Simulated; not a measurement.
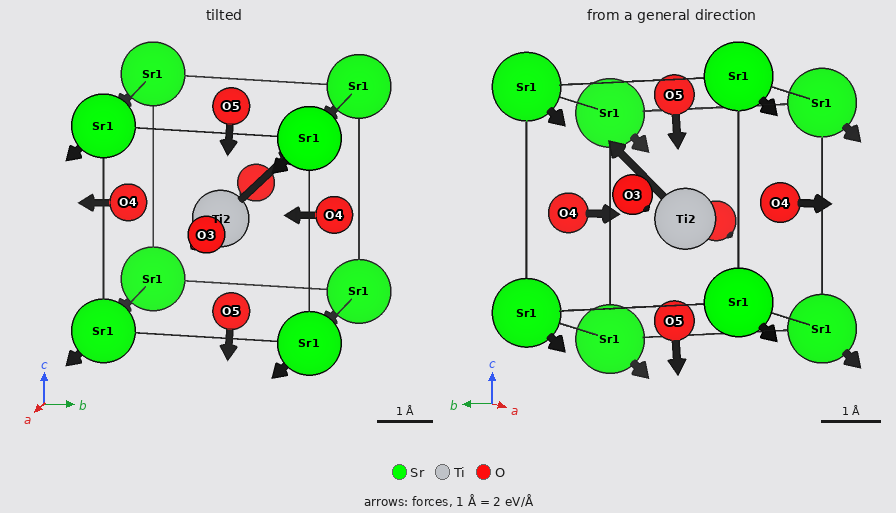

Spheres-only drawing of the structure, looking slightly off an axis and from a general direction. The outline marks the simulation cell. The arrows are the computed forces on the atoms.

System: SrTiO3. The calculation used DFT PBEsol, scalar-relativistic, plane waves, PAW, with cutoff 420 eV, an 8×8×8 k-point grid, Gaussian smearing of 0.05 eV, no spin polarisation.

Do the forces show a relaxed structure?

No. The atoms still feel forces of up to about 3 eV/Å, far above a usual threshold of 0.01 to 0.03 eV/Å.

Which atom has the biggest force on it?

Ti2, about 3 eV/Å.

It goes back to a structure as deposited in the Crystallography Open Database. The cell was then strained or its atoms displaced on purpose. A calculation with the program used it as input.

Cost: the PBEsol single point behind this (5 atoms in its input) took 8.5 s of wall time on 2 threads of Arm Neoverse V1, with a peak memory of 0.44 GiB. The host was shared, and the program was a development build.
